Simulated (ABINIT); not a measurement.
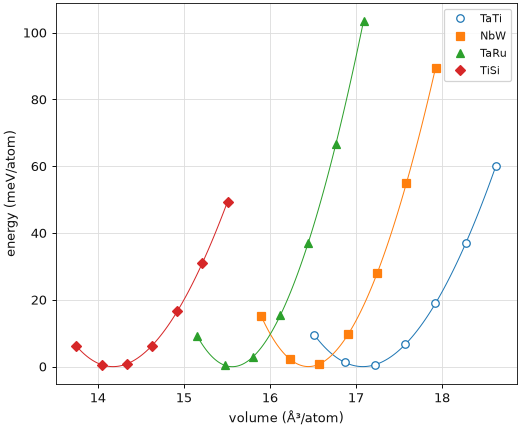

The plot gives the computed energy against volume, with one curve for each compound, for NbW, TaRu, TaTi and TiSi (all in space group Cmmm (No. 65)).

How it was computed, with ABINIT 10.8.3: plane-wave DFT, no spin polarisation; energies at scaled volumes of the given cell, shape and fractions fixed, counted from the fit's minimum, third-order Birch-Murnaghan fit. Level: PBEsol.

| setting | value |
| --- | --- |
| occupations | Fermi–Dirac |
| smearing width | 0.05 eV |
| potentials | PseudoDojo NC SR PBEsol v0.4.1 standard |

Settings that differ: TaTi: wave cutoff 1140 eV, k mesh 10×10×6; NbW: wave cutoff 1120 eV, k mesh 10×10×6; TaRu: wave cutoff 1140 eV, k mesh 10×10×7; TiSi: wave cutoff 1140 eV, k mesh 10×10×7.

Tabulate the plotted points.

TaTi:
```csv
volume (Å³/atom),energy (meV/atom)
16.52,9.42
16.87,1.28
17.22,0.56
17.57,6.64
17.92,18.94
18.28,36.93
18.63,60.14
```

NbW:
```csv
volume (Å³/atom),energy (meV/atom)
15.90,15.24
16.23,2.19
16.57,0.74
16.91,9.75
17.25,28.15
17.59,55.03
17.93,89.53
```

TaRu:
```csv
volume (Å³/atom),energy (meV/atom)
15.15,9
15.48,0
15.80,3
16.12,15
16.44,37
16.77,67
17.09,104
```

TiSi:
```csv
volume (Å³/atom),energy (meV/atom)
13.75,6.14
14.04,0.59
14.34,0.81
14.63,6.29
14.92,16.51
15.22,31.03
15.51,49.40
```

Keep in mind: pressures at fixed basis lie under the slope of the energies; the atomic fractions, and in a volume scan the shape, are frozen while scaling, which makes layered, chain and framework solids too stiff.

Run times: 4 timed runs behind this (PBEsol equation of state; inputs of 2 atoms) took 13 to 31 min of wall time each, on one thread of Arm Neoverse V1. Launch command: `abinit run.abi > log 2>&1`. The hosts were shared with other jobs.
